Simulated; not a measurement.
# Single-point calculation of InSb (part 2 of 2)

Continued. System: InSb (slab, 10 atoms in the cell). Method: DFT, r2SCAN, plane waves, PAW, spin-polarised; cutoff 30 eV, 8×6×1 k-mesh, Gaussian smearing of 0.1 eV, collinear spins. The structure derives from an entry of the Crystallography Open Database. Some settings of this run were made unusual or wrong on purpose.

Geometry of the input (Å; fractional positions):
```
4.6352  0.0000  0.0000
0.0000  6.5552  0.0000
0.0000  0.0000  24.2704
In 0.5000  0.5000  0.3090
Sb 0.0000  0.2500  0.3090
In 0.0000  0.0000  0.4045
Sb 0.5000  0.7500  0.4045
In 0.5000  0.5000  0.5000
Sb 0.0000  0.2500  0.5000
In 0.0000  0.0000  0.5955
Sb 0.5000  0.7500  0.5955
In 0.5000  0.5000  0.6910
Sb 0.0000  0.2500  0.6910
```

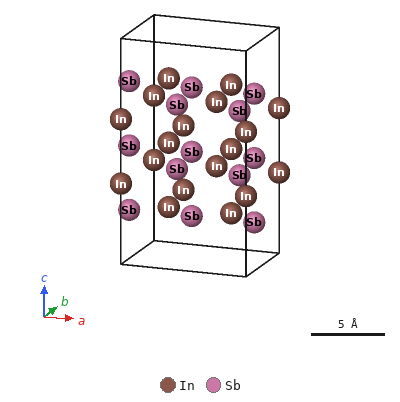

**Figure 1.** The structure (spheres-only view of the 2 × 1 repeat of the cell, with the vacuum cut short, seen slightly off an axis). An atom can appear more than once, as a periodic image.

```
the search or the solves at the SCF's close seem to have found levels that the self-consistency loop had missed (the run counts 1). By its estimate they hold under 1e-12 electrons; where the run keeps them, the occupations were computed again with them
WARN: the starting moments were not kept: the SCF closed with an absolute magnetisation of 2.1e-5 μB, where they sum to 4 μB in size (4 sites). That is at most 0.1 of that sum. Measured as dr2_m measures the in/out step, that magnetisation stands 8.1e-12 eV from none, at or under the dr2_threshold of 1.0e-7 eV: it is no larger than a step whose dr2_m would equal this threshold. The system may hold no moment; this SCF shows only that its start led to no more than that. To try another start: raise the starting moments (crystal.atoms[].spin, magnetization.per_species, magnetization.initial_magnetization, or on a non-collinear deck that types none of these the spinor_matrix: blocks that start its atoms; where the total moment is fixed, keep their sum and leave initial_magnetization as it is; typed ones take the place of any that the run laid by itself, positive ones on a crystal's lanthanoids without a Hubbard term where scf.initial_density.shell_occupations: [] is typed) or, if the notice of its spin-set hold's release reads "site moments contracting" or "site moments show no strong build", lengthen the hold (scf.mixing.spin_hold: { on: { confirm: 4 } }). Each may lead to a state that holds a moment. A second SCF, from the converged charge density, with the starting moments and any scf.initial_density.shell_occupations laid on it anew, would have followed, and was not run: the deck does not ask for one (magnetization.retry_lost_moments is false, the default). To let it run, set magnetization.retry_lost_moments: true and run the deck again, where that key's refused combinations let it; where memory then withholds it, that run's warning says so.
this state was not tested for a lower state beside it, because the mixer in use, unlike msr1, does not test its closes by its own steps (another_mixer; see scf.mixing.algorithm and scf.lower_state_search)
SCF converged after 16 iterations
Magnetization: -0.0000 μB (70.0000 up, 70.0000 down)
Absolute magnetization: 0.0000 μB (∫|ρ↑−ρ↓|, with the PAW one-centre terms)
Spin contamination: 0.0000 ħ² per cell (⟨S²⟩ above its minimum at these occupations)
Per-site moments (μB) at R_I (Å): [(-4.078258591907582e-7, 1.1708669185413743), (-4.950677754767286e-7, 1.1708669185413743), (-9.284839166286983e-8, 1.1708669185413743), (-3.9082554180582226e-8, 1.1708669185413743), (-6.83842042712018e-8, 1.1708669190793084), (-4.630984013175914e-9, 1.1708669190793084), (-2.3221698959365607e-8, 1.170866918541374), (-4.8196088165901375e-9, 1.170866918541374), (-5.331738043920648e-8, 1.170866918541374), (1.8430875358857915e-7, 1.170866918541374)]
Free energy (F): -53535.010107 eV
Harris-Foulkes:  -53535.010107 eV  (|F-HF|=1.91e-8)
Internal energy: -53534.984866 eV  (E = F + TS)
E sigma→0 (E₀):  -53534.997486 eV
Entropy (-TS):   -0.025240 eV (-2.524 meV/atom)
Fermi energy:    4.162310 eV
Dipole field:    D = -0.000026 V/Å  (p = -0.000107 e·Å, saw-weighted, corrected)
Work function:   Φ+ = 14.7024 eV (in doubt: plateau slope 6.2e-1 eV/Å)   Φ− = 14.9243 eV (in doubt: plateau slope 4.1e-1 eV/Å)
Levels:          The Fermi level and band energies are counted from a zero that moves with the ramp; work functions are not
Vacuum region:   at the solve's end the planar-averaged density reaches 3.25e-3 e/Å³ inside the ramp window [0.9388, 0.0612] (bound 1e-5 e/Å³)
--- Per-component energies (eV) ---
  E_band       = -2692.392301
  E_kinetic    = 2145.045929
  E_local      = -67763.086362  (includes V_loc(G=0)·N_el)
  E_nonlocal   = 1574.424706
  E_hartree    = 31738.562686
  E_xc         = -2298.161699
  E_vxc        = -1980.887040  (∫ρ·V_xc dr)
  E_paw        = -40879.907415  (= ΣΔE_a)
  E_vpaw       = -243.011390  (= ΣTr[D̂ρ^β])
  E_aug_tail   = -0.443150  (compensation charges beyond the density's cutoff)
  E_vtau       = 98.409168  (kinetic-family band-sum trace: ∫τ·v_τ [+ j·A + Jᵃ·Aᵃ] dr)
  E_efield     = 0.000000  (sawtooth field / dipole correction)
  E_vefield    = 0.000000  (∫n·V_field dr)
  E_ewald      = 21941.222525
  E_core_change = 7.357914  (= ΣΔE_core)
  E_smearing   = -0.025240  (= −TS)
  E_closure    = 0.000000  (closes the sum)
  Σ components = -53535.010107   (vs F -53535.010107, Δ=0.00e0)
--- Forces (eV/Å), atoms counted from 1 ---
  atom   1  In     0.00000000    14.65592009   -13.66084977
  atom   2  Sb     0.00000000   -15.67869401   -10.07261859
  atom   3  In     0.00000000     0.25076797     3.01775135
  atom   4  Sb     0.00000000     0.94223562     4.60297346
  atom   5  In     0.00000000     0.05357953    -0.00004968
  atom   6  Sb     0.00000000    -0.38125129    -0.00003651
  atom   7  In     0.00000000     0.25082315    -3.01771187
  atom   8  Sb     0.00000000     0.94216766    -4.60308848
  atom   9  In     0.00000000    14.65597546    13.66063868
  atom  10  Sb     0.00000000   -15.67876492    10.07242349
  max |Σ_I F_I| component: 1.28e-2 eV/Å
--- Stress (GPa, compression-positive) ---
       36.647970       0.000000       0.000000
        0.000000      25.237798       0.000001
        0.000000       0.000001      33.688751
  P = ⅓ Tr σ = 31.8582 GPa (318.582 kbar)
--- Band table (eV; the first three rows and the last of 40) ---
  k-point 0 ↑: bands = ["-60.5775", "-59.9235", "-59.4960", "-58.5155", "-58.3531", "-46.0874", "-45.8450", "-45.0963", "-44.8542", "-44.3656", "-34.5790", "-33.8148", "-32.2896", "-32.2091", "-31.9271", "-31.5570", "-31.5002", "-31.0590", "-30.8698", "-30.8550", "-30.3209", "-30.1433", "-30.1187", "-28.1649", "-28.0209", "-20.3390", "-19.9595", "-19.2060", "-18.8073", "-18.6750", "-18.3102", "-18.2848", "-17.4209", "-17.2636", "-16.8018", "-16.5799", "-16.3073", "-15.8075", "-15.6452", "-15.1617", "-7.3414", "-6.5506", "-4.2143", "-3.7206", "-2.6024", "-2.2822", "-2.0792", "-1.9323", "-1.6414", "-1.2191", "-1.2150", "-1.0379", "-0.6525", "-0.1507", "0.2862", "0.5588", "0.5964", "0.7771", "1.7082", "1.8524", "2.0764", "2.7488", "3.0180", "3.0793", "3.4173", "3.4659", "3.4838", "4.2386", "4.5468", "4.5814", "5.5012", "5.8865", "5.9865", "6.0122", "8.8561", "8.9016", "9.4579", "9.7071", "9.8112", "9.8200", "9.9804", "10.6161", "11.2114", "11.3483", "11.6977", "11.8166", "12.0086"]
  k-point 1 ↑: bands = ["-61.2606", "-60.6510", "-59.7740", "-59.1658", "-58.9531", "-46.3842", "-46.1940", "-45.2943", "-45.0136", "-44.6339", "-35.1647", "-35.1553", "-34.7366", "-33.5440", "-32.2522", "-32.0837", "-31.5910", "-31.3807", "-31.3676", "-31.2921", "-31.0779", "-30.5190", "-30.0884", "-28.9442", "-28.4656", "-20.9581", "-20.9470", "-20.0942", "-19.5491", "-19.2324", "-18.9922", "-18.5718", "-17.9700", "-17.9407", "-16.7666", "-16.7092", "-16.3093", "-16.2545", "-15.6423", "-15.1493", "-7.2750", "-6.4787", "-5.0749", "-4.1460", "-3.6790", "-3.6600", "-2.6557", "-2.5014", "-2.0288", "-1.8959", "-1.7047", "-1.6591", "-1.0973", "-0.6791", "-0.0845", "0.0931", "0.2225", "0.8555", "1.1149", "1.2416", "1.4658", "1.9768", "2.2885", "2.3866", "2.7304", "3.2420", "3.4828", "3.4841", "3.9274", "4.4319", "4.9374", "5.6912", "6.2558", "6.4025", "7.8969", "8.3025", "8.8421", "9.2682", "9.4652", "9.7421", "9.9142", "10.2419", "10.4505", "10.7597", "11.0732", "11.2942", "11.3444"]
  k-point 2 ↑: bands = ["-61.2683", "-60.9764", "-60.9069", "-60.1333", "-58.4322", "-46.4805", "-46.4803", "-45.6571", "-45.6271", "-44.5759", "-35.7377", "-35.5666", "-35.2199", "-33.3266", "-32.9701", "-32.8626", "-32.7403", "-31.9705", "-31.9109", "-31.8640", "-31.6970", "-30.9726", "-30.8569", "-28.9895", "-28.5954", "-21.3827", "-21.3545", "-20.6917", "-19.4493", "-19.0870", "-18.3657", "-18.0032", "-17.8969", "-17.8299", "-17.7110", "-16.8260", "-16.3519", "-16.3272", "-16.2129", "-16.1905", "-7.3915", "-5.8602", "-5.4756", "-4.6374", "-4.5181", "-4.1311", "-4.1256", "-4.0350", "-4.0194", "-2.7901", "-2.6703", "-2.5537", "-2.1246", "-1.2956", "-1.2683", "-0.4768", "-0.2081", "0.3415", "0.4683", "1.6839", "1.6992", "2.0596", "2.1755", "2.2612", "3.1984", "3.2336", "3.3115", "3.9294", "4.2042", "4.6539", "4.6826", "4.7190", "5.5505", "5.6350", "7.1106", "7.7014", "8.1936", "8.2838", "8.4505", "8.8711", "8.9712", "9.4982", "9.7742", "9.9976", "10.4051", "10.7118", "10.9659"]
  k-point 19 ↓: bands = ["-62.3523", "-62.2569", "-61.8495", "-60.6898", "-59.7473", "-47.0495", "-46.8023", "-46.4131", "-45.6221", "-45.3887", "-36.8938", "-36.1538", "-36.0362", "-35.7056", "-35.6071", "-34.5096", "-34.4916", "-33.3043", "-33.1994", "-32.7224", "-32.1496", "-31.7216", "-31.1205", "-29.3536", "-28.8632", "-22.2124", "-21.7248", "-21.6847", "-21.5392", "-20.8696", "-20.7144", "-19.4552", "-18.7933", "-18.7812", "-18.3742", "-17.4599", "-17.4461", "-16.1801", "-13.9897", "-13.6881", "-7.6026", "-7.4127", "-7.0824", "-6.9154", "-6.4988", "-6.4941", "-5.6862", "-5.1571", "-4.2169", "-3.9965", "-3.9202", "-3.8810", "-3.4849", "-3.4840", "-2.1002", "-1.9642", "-1.3851", "-0.6781", "-0.6104", "-0.4867", "-0.1474", "-0.1442", "0.2822", "0.3949", "0.9499", "1.0573", "2.4107", "2.7895", "2.9914", "3.4104", "3.5700", "3.7001", "4.8842", "5.3996", "5.9292", "5.9945", "8.1855", "8.4413", "8.6179", "8.8812", "9.1373", "9.2339", "9.4995", "9.5255", "9.7184", "9.9448", "9.9522"]
```

What the run reported:

- outcome: converged
- electrons treated: 140
- free energy: −53535.0101 eV
- Fermi energy: 4.162 eV
- gap on the k-point mesh: none (metallic)
- net moment of the cell: 0.00 μB
- integrated absolute moment: 0.00 μB
- largest force (length of the vector): 20.035 eV/Å
- wall time: 9.9 s (CPU time 19 s)
- peak memory: 0.44 GiB

A setting was made wrong on purpose: a cutoff far too low (`basis.ecutwfc`). The plane-wave basis is far from complete, so energies, forces and above all the stress are wrong. The program still converged; that alone doesn't make its numbers results for the intended system. Notes on the run: the cutoff is below the recommended one; starting moments were lost or changed; no lower state was ruled out; the density in the vacuum is higher than it should be, so vacuum levels may be off.

Hardware: 2 threads of AMD EPYC 9R45 (Zen 5). The host was shared with other jobs. The program was a development build.
